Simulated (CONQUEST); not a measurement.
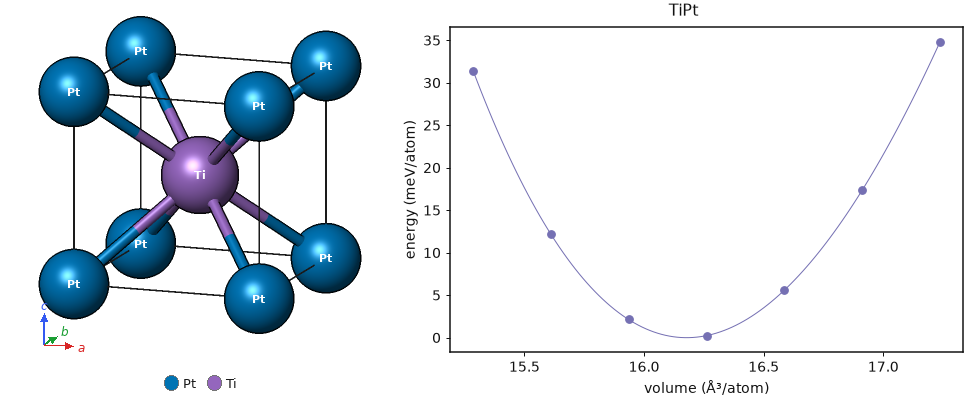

The figure shows the energy against volume for TiPt, space group Pm-3m (No. 221). The conventional cell is drawn beside the plot.

Starting cell:
```cif
data_structure
_symmetry_space_group_name_H-M 'P 1'
_symmetry_Int_Tables_number 1
_cell_length_a 3.1920
_cell_length_b 3.1920
_cell_length_c 3.1920
_cell_angle_alpha 90.000
_cell_angle_beta 90.000
_cell_angle_gamma 90.000
_cell_volume 32.52
loop_
_atom_site_label
_atom_site_type_symbol
_atom_site_fract_x
_atom_site_fract_y
_atom_site_fract_z
_atom_site_occupancy
Pt1 Pt 0.00000 0.00000 0.00000 1
Ti1 Ti 0.50000 0.50000 0.50000 1
```

How it was computed, with CONQUEST 1.3: DFT in numerical atomic orbitals with pseudopotentials, no spin polarisation; energies at scaled volumes of the given cell, shape and fractions fixed, counted from the fit's minimum, third-order Birch-Murnaghan fit. Level: PBE.

k mesh 8×8×8; occupations Fermi–Dirac; smearing width 0.05 eV; potentials PseudoDojo NC PBE; program settings basis DZP, grid points 36,36,36.

This calculation gives: equilibrium volume 16.18 Å³/atom and bulk modulus 183 GPa.

Now Ti is replaced by Sc on all its sites, which gives ScPt in the same structure. How do these quantities change?

The equilibrium volume rises from 16.18 to 18.10 Å³/atom (+12 %) and the bulk modulus falls from 183 to 129 GPa (−30 %).

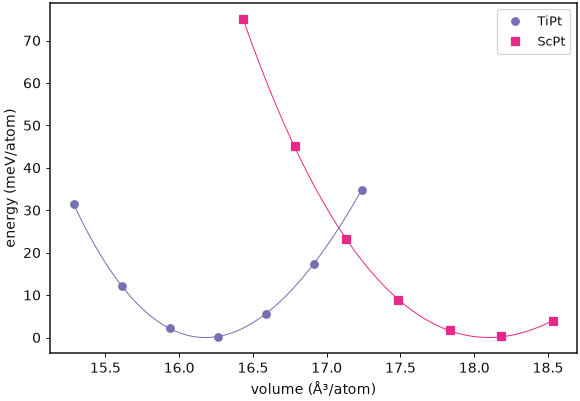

The two results together.

For both, limits of the calculation: spin-orbit coupling left out, heavy elements.

V0 and the bulk modulus come from third-order Birch–Murnaghan fits.

Of two timed runs behind this (PBE equation of state), the shorter needed 8.4 min of wall time and the longer 9.4 min, on one thread of AMD EPYC 9R45 (Zen 5) or Intel Xeon 6975P-C (Granite Rapids). The hosts were shared, so the times are rough.
